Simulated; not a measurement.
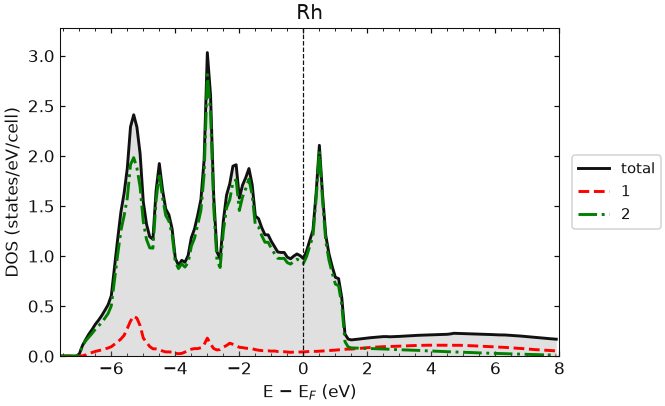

Density of states. Energies are counted from the Fermi level. The partial curves are projected on Löwdin-orthogonalised atomic shells.

The material is fcc Rh, space group Fm-3m, 1 atom in the primitive cell; cubic a = 3.796 Å.

PBEsol with D3(BJ)+ATM dispersion, Rh d U = 5 eV, built-in PAW, spin-orbit coupling, no magnetisation, 12×12×12 k mesh in the self-consistent step, 420 eV cutoff, tetrahedron occupations.

> Assign each number in the legend. The candidates: Rh d, Rh s.

1 is Rh s; 2 is Rh d.

> What is the density of states at the Fermi level?

It is a metal. The density of states at the Fermi level is about 1 per eV and cell (mean within 0.25 eV).

The density of states comes from the program's own step for it, whose mesh and broadening can differ from those of the self-consistent step. The PAW data sets were made with another functional. The cell is at −8 GPa in this functional.

Cost: the run behind this took 9.1 s of wall time on 2 threads of Arm Neoverse V2. The host was shared with other jobs. The program was a development build.
